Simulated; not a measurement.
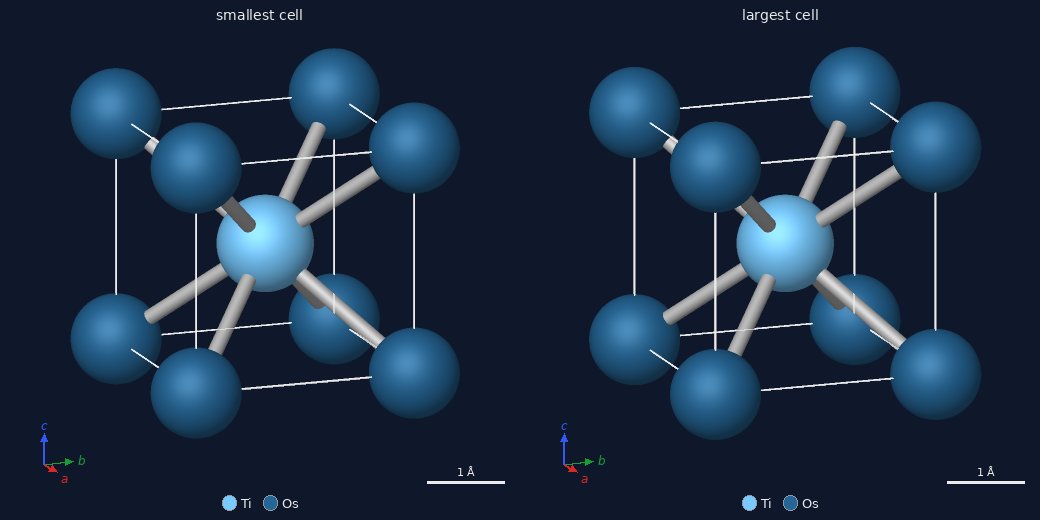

TiOs, caesium chloride (CsCl, B2) type, space group Pm-3m (No. 221), relaxed (cell and atoms, zero pressure) with four choices of dispersion term on top of PBEsol; the smallest and the largest of the relaxed conventional cells are drawn to one scale (sticks follow a distance rule). The start was a structure as deposited in the Crystallography Open Database.

Alike in all runs: unnamed code; functional PBEsol; potentials built-in PAW; cutoff 420 eV; k mesh 9 × 9 × 9 on the run's cell of 2 atoms; occupations fermi-dirac, width 0.05 eV; no spin polarisation; no spin-orbit coupling. All runs are metallic.

| level | volume (Å³/atom) | a (Å) |
| --- | --- | --- |
| none | 14.36 | 3.062 |
| D3(BJ) | ? | ? |
| D4 | 14.19 | 3.050 |
| D3(BJ)-ATM | 14.03 | 3.039 |

What does D3(BJ) give?

Volume 13.95 Å³/atom; a 3.033 Å. That is the smallest volume of all.

Order the levels by the relaxed volume, smallest first.

D3(BJ) (13.95 Å³/atom), D3(BJ)-ATM (14.03 Å³/atom), D4 (14.19 Å³/atom), none (14.36 Å³/atom). Rows within a few tenths of a per cent can't be told apart.

Caveat: the plane-wave basis is chosen anew once the cell has moved, so the energies of steps on either side of that aren't comparable; pairwise dispersion terms can overbind metals strongly; spin-orbit coupling is left out, which matters for Os, if less for volumes and forces than for levels.

Cost: 4 timed runs behind this (inputs of 2 atoms) needed 4.4 to 5.9 s of wall time each, on 2 threads of Arm Neoverse V1. Among them: PBEsol cell relaxation, 4.4 s; PBEsol+D3(BJ) cell relaxation, 5.2 s; PBEsol+D4 cell relaxation, 5.2 s. This isn't a like-for-like benchmark. The hosts were shared, so the times are rough. The program was a development build.
